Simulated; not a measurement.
# Calculations on AlCu

## 1. Relaxation

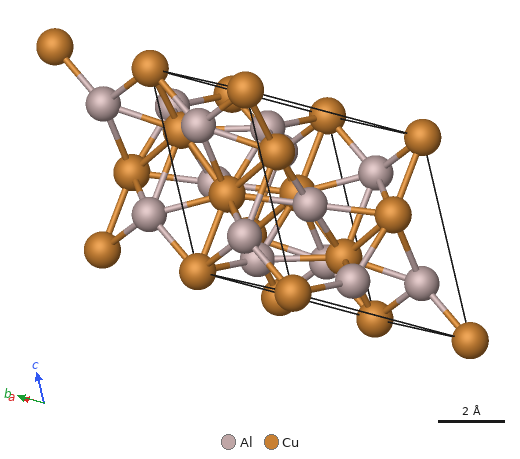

Starting structure of crystalline AlCu (set up in P-1). Style: ball-and-stick. Shown: the cell of the calculation, repeated 2 × 1 × 1 with one cell outlined, from a free direction.

All numbers below come from DFT PBE, scalar-relativistic, plane waves, PAW.

Input
```yaml
crystal:
  lattice:
    - [4.0557218394, 0.0, 0.0]
    - [2.0103045806, 5.9866617049, 0.0]
    - [2.0213045388, 2.0893196188, 5.616871013]
  atoms:
    - { symbol: Al, position: [0.5, 0.5, 0.5] }
    - { symbol: Al, position: [0.84514971, 0.46048356, 0.84957741] }
    - { symbol: Al, position: [0.15485029, 0.53951644, 0.15042259] }
    - { symbol: Al, position: [0.62316791, 0.99377092, 0.76059171] }
    - { symbol: Al, position: [0.37683209, 0.00622908, 0.23940829] }
    - { symbol: Cu, position: [0.0, 0.0, 0.0] }
    - { symbol: Cu, position: [0.73969721, 0.24150696, 0.27583163] }
    - { symbol: Cu, position: [0.26030279, 0.75849304, 0.72416837] }
    - { symbol: Cu, position: [0.89095358, 0.77254544, 0.44562536] }
    - { symbol: Cu, position: [0.10904642, 0.22745456, 0.55437464] }
basis:
  ecutwfc: 420
kpoints:
  mp_grid: { grid: [10, 6, 6] }
hamiltonian:
  xc: pbe
scf:
  occupations: { method: gaussian, width: 0.1 }
output:
  forces: true
  stress: true
  eigenvalues: true
  write_density: true
  write_potential: true
  elf: true
  volumetric_format: npy
relax:
  adjacent_minimum: "off"
  f_tol: 0.005
  max_steps: 80
  cell: { stress_tol: 0.05 }
```

Command:
```bash
dft run input.yaml --threads 2 --pin off --max-ram 5120MiB --backend cpu --events-out ev --progress --plain --runs-dir out
```

Question: Predict the outcome.

Answer: The largest moves relative to the cell, 0.010 Å, are those of Al4 and Al5. Al4 goes roughly along [−1 1 1]. Largest moves by element: Al 0.010 Å, Cu 0.009 Å. Cell: a 4.056 → 4.104 Å (+1.2 %), b 6.315 → 6.382 Å (+1.1 %), c 6.325 → 6.404 Å (+1.3 %), β 71.4° → 71.2°, γ 71.4° → 71.3°. Volume +3.4 %. Among the contacts that change: Al4–Cu7 2.763 → 2.806 Å, Al4–Cu8 2.514 → 2.552 Å, Al4–Cu9 2.657 → 2.695 Å, Cu6–Cu10 2.540 → 2.575 Å. The space group stays P-1 (No. 2). Over 3 accepted moves (4 points after the start) the energy falls by 6.1 meV per atom. Largest force component: 0.079 eV/Å at the start, 0.0028 eV/Å at the end. Pressure: 4.20 GPa at the start and 0.01 GPa at the end. The SCF was repeated once at an unchanged geometry on a basis and grid sized afresh for the cell, which shifted the energy by 0.2 meV per atom at most. The run took 4.9 min on 2 threads of Arm Neoverse V2, with other jobs on the host, peak memory 1.3 GiB.

History of the run:

```tsv
step	E − E(0), meV/atom	largest force component, eV/Å	pressure, GPa	volume, Å³/atom	note
0	0.00	0.0789	4.20	13.638	
1	-5.15	0.0380	1.46	13.933	
2	-5.90	0.0103	0.08	14.095	
3	-5.91	0.0028	0.00	14.104	
4	-6.14	0.0028	0.01	14.104	same geometry, new basis
```

The end point in the same view:

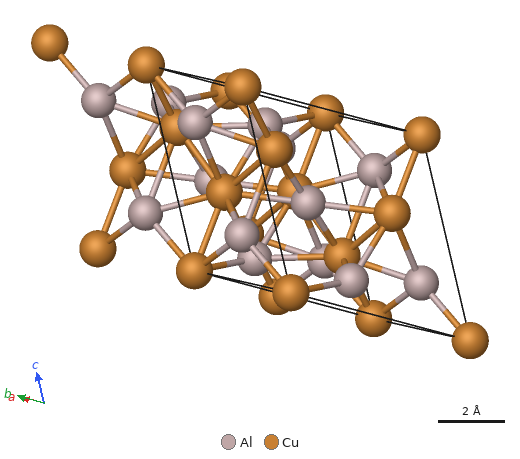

## 2. A change

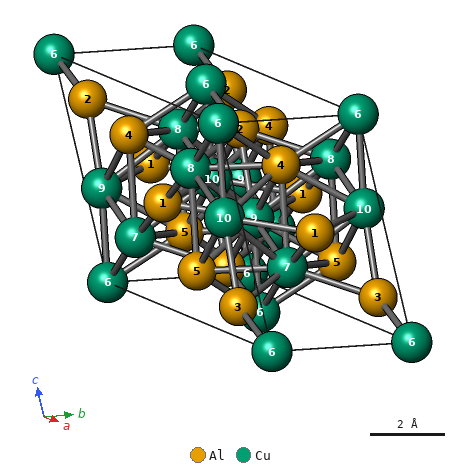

This is a crystal of AlCu (set up in P-1). A ball-and-stick model of the larger cell on standard axes (2 times the calculation's cell), seen slightly off an axis.

Level of theory: DFT PBE, scalar-relativistic, plane waves, PAW. Set-up: plane-wave cutoff 420 eV; k-point mesh 10 × 6 × 6; occupations gaussian; smearing width 0.1 eV; no spin polarisation.

Now this is done to it. Shear of c along a, +3.0 %, is applied. The cell is then held and the atoms relaxed.

Input
```yaml
crystal:
  lattice:
    - [4.1035087929, 0.0, 0.0]
    - [-2.0513237412, 6.0432580417, 0.0]
    - [-1.8729396204, -2.1032576631, 5.6874857432]
  atoms:
    - { symbol: Al, position: [0.0, 0.5, 0.5] }
    - { symbol: Al, position: [0.3062752971, 0.4606340077, 0.1496869749] }
    - { symbol: Al, position: [0.6937247029, 0.5393659923, 0.8503130251] }
    - { symbol: Al, position: [0.6163454762, 0.9948260285, 0.2386826098] }
    - { symbol: Al, position: [0.3836545238, 0.0051739715, 0.7613173902] }
    - { symbol: Cu, position: [0.0, 0.0, 0.0] }
    - { symbol: Cu, position: [0.9824746471, 0.2409548283, 0.7248721208] }
    - { symbol: Cu, position: [0.0175253529, 0.7590451717, 0.2751278792] }
    - { symbol: Cu, position: [0.6628619443, 0.7718076863, 0.5539981827] }
    - { symbol: Cu, position: [0.3371380557, 0.2281923137, 0.4460018173] }
basis:
  ecutwfc: 420
kpoints:
  mp_grid: { grid: [10, 6, 6] }
hamiltonian:
  xc: pbe
scf:
  occupations: { method: gaussian, width: 0.1 }
output:
  forces: true
  stress: true
  eigenvalues: true
  write_density: true
  write_potential: true
  elf: true
  volumetric_format: npy
relax:
  adjacent_minimum: "off"
  f_tol: 0.008
  max_steps: 40
```

Launched with:
```bash
dft run input.yaml --threads 2 --pin off --max-ram 5120MiB --backend cpu --events-out ev --progress --plain --runs-dir out
```

What does the calculation give for the changed structure?

The drawn cell changes at constant volume: a unchanged at 12.087 Å, b unchanged at 4.104 Å, c 6.919 → 6.921 Å (0.0 %), α 90.1° → 91.5°. The largest moves relative to the cell, 0.007 Å, are those of Al2 and Al3. Al2 goes roughly along +b. By element the largest moves are Al 0.007 Å, Cu 0.002 Å. Among the bonded contacts that change: Cu–Cu 2.642 → 2.607 to 2.680 Å, Al–Cu 2.556 → 2.527 to 2.591 Å, Al–Cu 2.517 → 2.485 to 2.551 Å, Al–Cu 2.662 → 2.649 to 2.677 Å. The space group stays P-1 (No. 2). Energy change: +3.3 meV per atom. Pressure: 0.0 GPa before, 0.1 GPa after. The principal stresses (compression positive) are 2.5 GPa roughly along [1 3 2], 0.2 GPa along a, −2.4 GPa roughly along [−1 3 −3].

The changed structure in the same view:

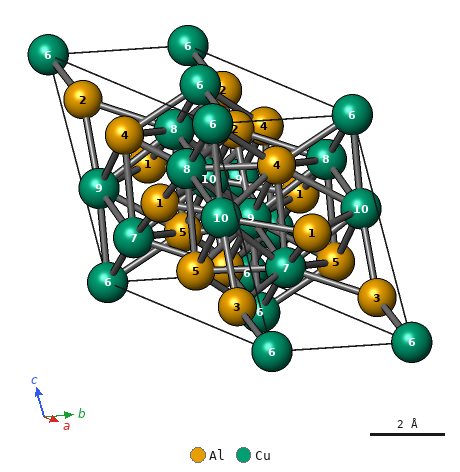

## 3. Series

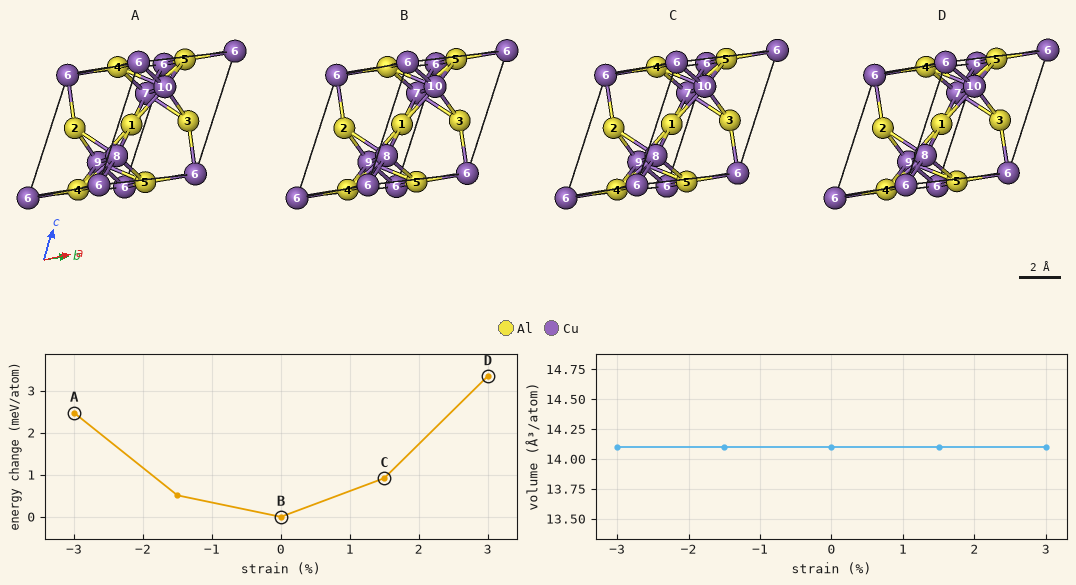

Members of a series of calculations on solid AlCu (set up in P-1), marked on the first curve. A ball-and-stick model of the cell of the calculation, reduced to other axes, seen from a free direction. Lengths and directions refer to the drawn axes.

Computed with an electronic-structure code, DFT PBE, scalar-relativistic, plane waves, PAW. (plane-wave cutoff 420 eV; k-point mesh 10 × 6 × 6; occupations gaussian; smearing width 0.1 eV; no spin polarisation)

Q: Describe the series.

A: Shear of c along a, cell held, atoms relaxed. A (strain −3.0 %): energy change 2.5 meV/atom, volume 14.10 Å³ per atom. B (strain 0.0 %): energy change 0.0 meV/atom, volume 14.10 Å³ per atom. C (strain 1.5 %): energy change 0.9 meV/atom, volume 14.10 Å³ per atom. D (strain 3.0 %): energy change 3.3 meV/atom, volume 14.10 Å³ per atom. The rest compares A with D. The drawn cell changes at constant volume: a unchanged at 4.104 Å, b 6.351 → 6.461 Å (+1.7 %), c unchanged at 6.382 Å, α 65.8° → 65.2°, γ 72.7° → 69.8°. Some distances before and after: Cu–Cu 2.677 → 2.607 Å, Cu–Cu 2.610 → 2.680 Å, Al–Cu 2.526 → 2.521 to 2.591 Å.
